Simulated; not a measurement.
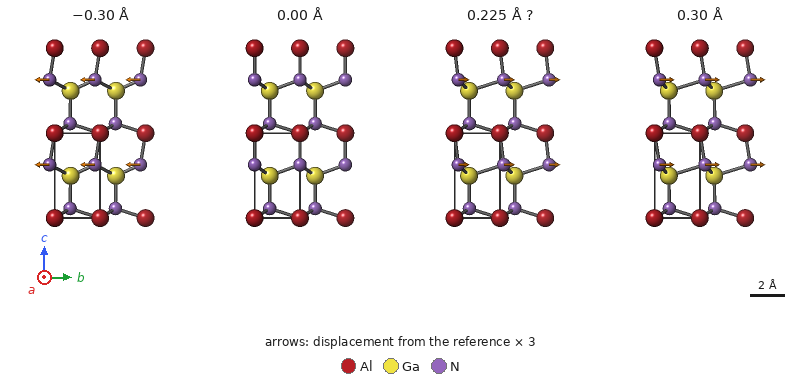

A scan of crystalline AlGaN2 (P3m1): a normal mode at the zone centre (one arbitrary combination within a set of 2 degenerate modes) is frozen in with the cell fixed, the amplitude being the largest displacement of an atom. Style: ball-and-stick. Shown: the cell of the calculation, repeated 2 × 2 × 2 with one cell outlined, along the a axis. Orange arrows: displacements from the reference.

Theory: DFT r2SCAN, scalar-relativistic, plane waves, PAW. Settings: plane-wave cutoff 500 eV; k-point mesh 12 × 12 × 6; occupations gaussian; smearing width 0.05 eV; no spin polarisation. Energies (free energies at the smearing named) are counted from the relaxed crystal.

```tsv
largest displacement (Å)	E − E(ref) (meV/cell)
−0.3000	1389
−0.2250	694
−0.1500	276
−0.0750	62
0.0000	0
0.0750	50
0.1500	182
0.2250	?
0.2625	477
0.3000	591
```

Estimate the missing energy from the other rows, and compare with the calculation.

Answer. A straight line between the two neighbours gives 379 meV/cell. A cubic through the four nearest rows (0.0750, 0.1500, 0.2625, 0.3000) gives, with Lagrange weights, (−0.0667)(50) + (0.3333)(182) + (1.0667)(477) + (−0.3333)(591) = 369 meV/cell. The calculation gives 369 meV/cell, so the cubic is right to the digits shown and the straight line 10 meV/cell too high, as the curve bends upwards here.

The whole profile:

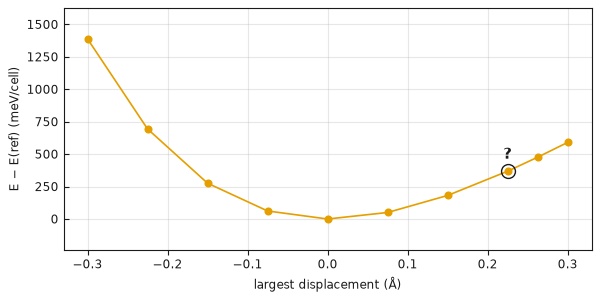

Wall-clock times, where recorded: r2SCAN single point (10 runs, 4 atoms), 4.4 to 21 s each; r2SCAN phonon run, 72 s. They ran on 2 threads of Arm Neoverse V2 or Intel Xeon 6975P-C (Granite Rapids). Launch command: `dft run input.yaml --threads 2 --pin off --max-ram 5120MiB --backend cpu --events-out ev --progress --plain --runs-dir out`. Each time covers all that its run computed. The hosts were shared with other jobs. The program was a development build.
